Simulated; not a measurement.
## Elastic-constant calculation of ZrN (part 1 of 2)

The run: elastic-constant calculation of ZrN (2 atoms in the cell). Method and program: DFT, r2SCAN, plane waves, PAW (unnamed code).

The structure derives from an entry of the Crystallography Open Database. The run did not end well.

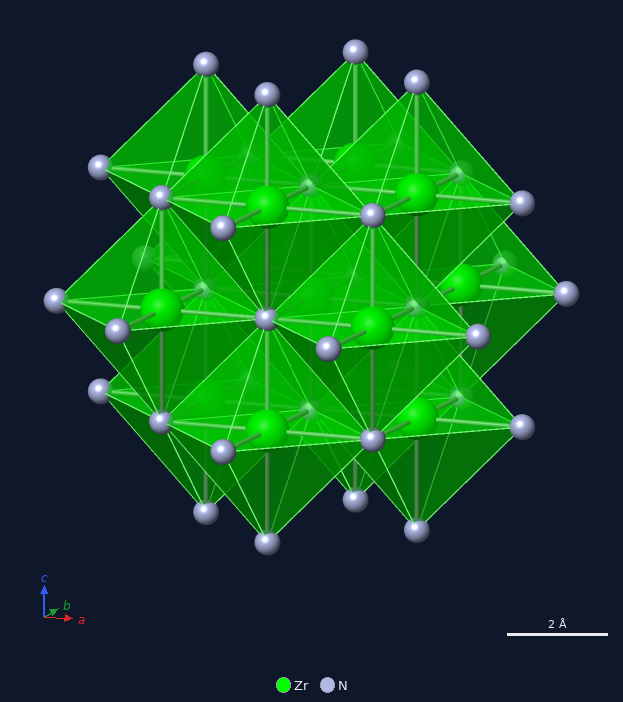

*The structure as given in the input (polyhedral view of the cell 4 times as large as that of the calculation, set on its symmetry axes, seen slightly off an axis; polyhedra are completed across the faces of the cell).*

## The input
```yaml
crystal:
  lattice:
    - [0.0, 2.29326091084, 2.29326091084]
    - [2.29326091084, 0.0, 2.29326091084]
    - [2.29326091084, 2.29326091084, 0.0]
  atoms:
    - { symbol: Zr, position: [0.5, 0.5, 0.5] }
    - { symbol: "N", position: [0.0, 0.0, 0.0] }
kpoints:
  mp_grid: { grid: [16, 16, 16] }
scf:
  occupations: { method: fermi_dirac, width: 0.1 }
  n_extra_bands: 8
hamiltonian:
  xc: r2scan
  pseudopotentials: { kind: paw, source: jth }
elastic:
  mode: relaxed_ion
  stencil: four_point
  amplitude: 0.003
```

Machine: 1 thread of Arm Neoverse V2, 24 GiB of memory available, shared host.

Launch command:
```bash
dft run input.yaml --threads 1 --pin off --max-ram 2560MiB --backend cpu --events-out ev --progress --plain --runs-dir out
```

## The program's output
```
Warning: [file] the checks of this Zr dataset prove no rule for summing its radial tables, as where they were carried onto another mesh than they were made on, and Gregory's rule is taken, under which a leading mesh point left out moves its sums only by what lay on the interval it spanned. That does not make them correct, and they differ from Quantum ESPRESSO's on this file; a re-export a fraction of a mesh step off can move them. hamiltonian.pseudopotentials.radial_quadrature: simpson_from_first_knot sums it by `pw.x`'s rule; on a PAW file no value gives `pw.x`'s numbers. What more to know: hamiltonian.pseudopotentials.radial_quadrature, in the input reference
Warning: [file] the checks of this N dataset prove no rule for summing its radial tables, as where they were carried onto another mesh than they were made on, and Gregory's rule is taken, under which a leading mesh point left out moves its sums only by what lay on the interval it spanned. That does not make them correct, and they differ from Quantum ESPRESSO's on this file; a re-export a fraction of a mesh step off can move them. hamiltonian.pseudopotentials.radial_quadrature: simpson_from_first_knot sums it by `pw.x`'s rule; on a PAW file no value gives `pw.x`'s numbers. What more to know: hamiltonian.pseudopotentials.radial_quadrature, in the input reference
scf.n_extra_bands = 8 over 9 filled bands (N_el = 17.0): the run solves 17 bands
Engine: dft, aarch64-unknown-linux-gnu
Pseudopotentials: kind: paw
Pseudopotential: Zr, paw, valence charge 12, recommended cutoff 990 eV (normal), Zr.paw
Pseudopotential: N, paw, valence charge 5, recommended cutoff 1320 eV (normal), N.paw
Functional definition: r2SCAN
  parameter k0 = 0.174
  parameter k1 = 0.065
  parameter a1 = 4.9479
  exchange = r2scan_x(k0 = k0, k1 = k1, a1 = a1)
  correlation = r2scan_c
Crystal: 2 atoms, lattice volume = 24.121 Å³
Basis set: ecut = 1320 eV, 2685 PW (Γ), exchange–correlation on 160×160×160 points (64 copies of the dense FFT grid, shifted against one another)
Bands: 17, of which v1, the nominal top of the filled ones, is band 9 counted from 1 (8 counted from 0)
Symmetry: 48 space group operations
Space group: Fm-3m (ITA 225), of the structure as read, at distance tolerance 2.9e-5 Å
k-points: 145 of 4096
Non-local potential: Zr, projectors of the file, l = 0: 2, l = 1: 2, l = 2: 2
Non-local potential: N, projectors of the file, l = 0: 2, l = 1: 2
PAW form: soft (Blöchl's): semilocal exchange-correlation on the pseudo side does not see the compensation charge
PAW frozen core: Zr, regenerated for the run's functional (the file was generated under x = pbe(κ = 0.804, μ = 0.2195149727645171), c = pbe(β = 0.06672455060314922))
PAW frozen core: N, regenerated for the run's functional (the file was generated under x = pbe(κ = 0.804, μ = 0.2195149727645171), c = pbe(β = 0.06672455060314922))
PAW one-centre angular grid: Zr, 590 points (default); XC on 160 Gauss nodes
PAW one-centre angular grid: N, 302 points (default); XC on 160 Gauss nodes
Initial density: superposition of atomic densities (chi_scale 0.1, normalization cell, long waves kept (reshape's long-wave potential 0.00 eV rms))
Initial wavefunctions: pseudopotential atomic-orbital guess
Functional: x = r2scan, c = r2scan; τ floored in thin density (d = 2e-4 eV/Å³)
SCF iter   1: F=—  HF=-4580.252959 eV  |F-HF|=—  |Δ(HF+E_count)|=         —  Δρ=9.00e-2  dr2=2.85e0  dr2_τ=7.71e-1  ethr=3.10e-3  ⟨swp⟩=8.6  Hψ=19233  notcnv=0  defer=32
preconditioner: auto → none  [metal: Δε(μ)=0.025 eV  Ē_g=24.300 eV  σ=0.100 eV  W_gap=0.06  n_scr=8 (ndim 8)  ℏωp=29.3 eV  f_vac=0.000  D(μ)=0.60/eV (n_scr^D=0)  sad-step TF]
SCF iter   2: F=—  HF=-4579.755670 eV  |F-HF|=—  |Δ(HF+E_count)|=   4.97e-1  Δρ=3.87e-2  dr2=3.58e-1  dr2_τ=2.16e-1  ethr=3.10e-3  ⟨swp⟩=2.3  Hψ=5153  notcnv=0  defer=356
SCF iter   3: F=—  HF=-4579.726190 eV  |F-HF|=—  |Δ(HF+E_count)|=   2.95e-2  Δρ=1.29e-2  dr2=1.79e-2  dr2_τ=5.95e-3  ethr=2.11e-3  ⟨swp⟩=2.9  Hψ=4149  notcnv=0  defer=356
SCF iter   4: F=—  HF=-4579.733238 eV  |F-HF|=—  |Δ(HF+E_count)|=   7.05e-3  Δρ=2.39e-3  dr2=5.50e-4  dr2_τ=3.62e-4  ethr=1.05e-4  ⟨swp⟩=3.0  Hψ=4121  notcnv=0  defer=354
SCF iter   5: F=—  HF=-4579.733656 eV  |F-HF|=—  |Δ(HF+E_count)|=   4.17e-4  Δρ=3.21e-4  dr2=1.25e-5  dr2_τ=1.73e-6  ethr=3.23e-6  ⟨swp⟩=3.0  Hψ=3472  notcnv=0  defer=354
SCF iter   6: F=—  HF=-4579.733680 eV  |F-HF|=—  |Δ(HF+E_count)|=   2.40e-5  Δρ=6.45e-5  dr2=1.29e-6  dr2_τ=6.97e-8  ethr=7.35e-8  ⟨swp⟩=2.8  Hψ=3397  notcnv=0  defer=354
SCF iter   7: F=—  HF=-4579.733664 eV  |F-HF|=—  |Δ(HF+E_count)|=   1.55e-5  Δρ=6.42e-6  dr2=4.75e-9  dr2_τ=2.24e-9  ethr=7.61e-9  ⟨swp⟩=2.3  Hψ=2978  notcnv=0  defer=354
SCF iter   8: F=—  HF=-4579.733664 eV  |F-HF|=—  |Δ(HF+E_count)|=   2.38e-8  Δρ=1.41e-6  dr2=2.51e-10  dr2_τ=7.46e-11  ethr=2.79e-11  ⟨swp⟩=3.0  Hψ=3984  notcnv=0  defer=354
SCF iter   9: F=—  HF=-4579.733664 eV  |F-HF|=—  |Δ(HF+E_count)|=  1.72e-10  Δρ=3.62e-7  dr2=1.94e-11  dr2_τ=2.61e-12  ethr=1.48e-12  ⟨swp⟩=2.0  Hψ=3250  notcnv=0  defer=354
SCF iter  10: F=—  HF=-4579.733664 eV  |F-HF|=—  |Δ(HF+E_count)|=  3.64e-12  Δρ=5.39e-8  dr2=6.10e-13  dr2_τ=2.61e-14  ethr=1.14e-13 (applied; sched 1.00e-12)  ⟨swp⟩=2.6  Hψ=3410  notcnv=0  defer=354
SCF iter  11: F=-4579.733664 eV  HF=-4579.733664 eV  |F-HF|=1.82e-12  |Δ(HF+E_count)|=  2.73e-12  Δρ=5.45e-9  dr2=5.99e-15  dr2_τ=4.28e-16  ethr=1.00e-12  ⟨swp⟩=11.8  Hψ=13133  notcnv=0
SCF 1 converged in 11 iterations: F = -4579.733664 eV  dr2 = 5.99e-15
  greatest PAW one-centre occupation: 0.997 electrons in one spin orbital (limit 2), on the Zr atom at site 0 (counted from 0), in its partial waves of l = 0
Initial density: handed on by an earlier stage of this run
Initial wavefunctions: those handed on with the density
iter 1 solved again at ethr=1.00e-12 eV; its pass at ethr=3.10e-3 eV (dr2=3.65e-13 eV) is discarded
SCF iter   1: F=—  HF=-4579.733664 eV  |F-HF|=—  |Δ(HF+E_count)|=         —  Δρ=5.26e-9  dr2=5.89e-15  dr2_τ=3.64e-16  ethr=1.00e-12  ⟨swp⟩=2.7  Hψ=15083  notcnv=0
preconditioner: auto → none  [metal: Δε(μ)=0.024 eV  Ē_g=15.518 eV  σ=0.100 eV  W_gap=0.06  n_scr=8 (ndim 8)  ℏωp=22.7 eV  f_vac=0.000  D(μ)=0.62/eV (n_scr^D=0)]
SCF iter   2: F=-4579.733664 eV  HF=-4579.733664 eV  |F-HF|=9.09e-13  |Δ(HF+E_count)|=  2.73e-12  Δρ=3.47e-9  dr2=2.47e-15  dr2_τ=1.55e-15  ethr=1.00e-12  ⟨swp⟩=5.2  Hψ=7824  notcnv=0
SCF 2 converged in 2 iterations: F = -4579.733664 eV  dr2 = 2.47e-15
Crystal: 2 atoms, lattice volume = 23.976 Å³
Basis set: ecut = 1320 eV, 2669 PW (Γ), exchange–correlation on 160×160×160 points (64 copies of the dense FFT grid, shifted against one another)
Symmetry: 16 space group operations
k-points: 349 of 4096
iter 1 solved again at ethr=1.81e-6 eV; its pass at ethr=3.10e-3 eV (dr2=3.08e-4 eV) is discarded
SCF iter   1: F=—  HF=-4579.731279 eV  |F-HF|=—  |Δ(HF+E_count)|=         —  Δρ=1.39e-3  dr2=3.72e-4  dr2_τ=1.09e-3  ethr=1.81e-6  ⟨swp⟩=3.2  Hψ=37167  notcnv=0  defer=275
preconditioner: auto → none  [metal: Δε(μ)=0.017 eV  Ē_g=15.598 eV  σ=0.100 eV  W_gap=0.04  n_scr=8 (ndim 8)  ℏωp=22.8 eV  f_vac=0.000  D(μ)=0.62/eV (n_scr^D=0)]
SCF iter   2: F=—  HF=-4579.732445 eV  |F-HF|=—  |Δ(HF+E_count)|=   1.17e-3  Δρ=6.26e-4  dr2=5.33e-5  dr2_τ=3.65e-5  ethr=1.81e-6  ⟨swp⟩=2.0  Hψ=7934  notcnv=0  defer=275
SCF iter   3: F=—  HF=-4579.732434 eV  |F-HF|=—  |Δ(HF+E_count)|=   1.09e-5  Δρ=3.34e-4  dr2=1.89e-5  dr2_τ=6.75e-6  ethr=3.14e-7  ⟨swp⟩=2.3  Hψ=6761  notcnv=0  defer=275
SCF iter   4: F=—  HF=-4579.732432 eV  |F-HF|=—  |Δ(HF+E_count)|=   1.43e-6  Δρ=1.02e-4  dr2=1.57e-6  dr2_τ=5.13e-7  ethr=1.11e-7  ⟨swp⟩=2.0  Hψ=6506  notcnv=0  defer=275
SCF iter   5: F=—  HF=-4579.732423 eV  |F-HF|=—  |Δ(HF+E_count)|=   9.74e-6  Δρ=2.62e-5  dr2=4.62e-8  dr2_τ=1.59e-8  ethr=9.22e-9  ⟨swp⟩=2.2  Hψ=6335  notcnv=0  defer=275
SCF iter   6: F=—  HF=-4579.732423 eV  |F-HF|=—  |Δ(HF+E_count)|=   4.02e-8  Δρ=8.10e-6  dr2=9.65e-9  dr2_τ=1.32e-9  ethr=2.72e-10  ⟨swp⟩=2.4  Hψ=8002  notcnv=0  defer=275
SCF iter   7: F=—  HF=-4579.732423 eV  |F-HF|=—  |Δ(HF+E_count)|=   3.39e-9  Δρ=1.32e-6  dr2=3.48e-10  dr2_τ=3.11e-11  ethr=5.68e-11  ⟨swp⟩=2.8  Hψ=8185  notcnv=0  defer=275
SCF iter   8: F=—  HF=-4579.732423 eV  |F-HF|=—  |Δ(HF+E_count)|=  2.64e-11  Δρ=4.14e-7  dr2=3.75e-11  dr2_τ=5.32e-12  ethr=2.05e-12  ⟨swp⟩=2.2  Hψ=6847  notcnv=0  defer=275
SCF iter   9: F=—  HF=-4579.732423 eV  |F-HF|=—  |Δ(HF+E_count)|=  4.55e-12  Δρ=1.54e-7  dr2=5.34e-12  dr2_τ=6.68e-13  ethr=2.21e-13 (applied; sched 1.00e-12)  ⟨swp⟩=2.0  Hψ=7113  notcnv=0  defer=667
SCF iter  10: F=-4579.732423 eV  HF=-4579.732423 eV  |F-HF|=9.09e-13  |Δ(HF+E_count)|=  1.82e-12  Δρ=2.30e-9  dr2=6.84e-16  dr2_τ=1.14e-16  ethr=1.00e-12  ⟨swp⟩=4.1  Hψ=23334  notcnv=0
SCF 3 converged in 10 iterations: F = -4579.732423 eV  dr2 = 6.84e-16
Crystal: 2 atoms, lattice volume = 24.265 Å³
iter 1 solved again at ethr=1.53e-9 eV; its pass at ethr=3.10e-3 eV (dr2=2.59e-7 eV) is discarded
```

Time and hardware: the unnamed-code run behind this (2 atoms in its input) was stopped at its time limit after 8.7 min of wall time on one thread of Arm Neoverse V2. The machine was shared, so the time is rough. The unnamed code was a development build.
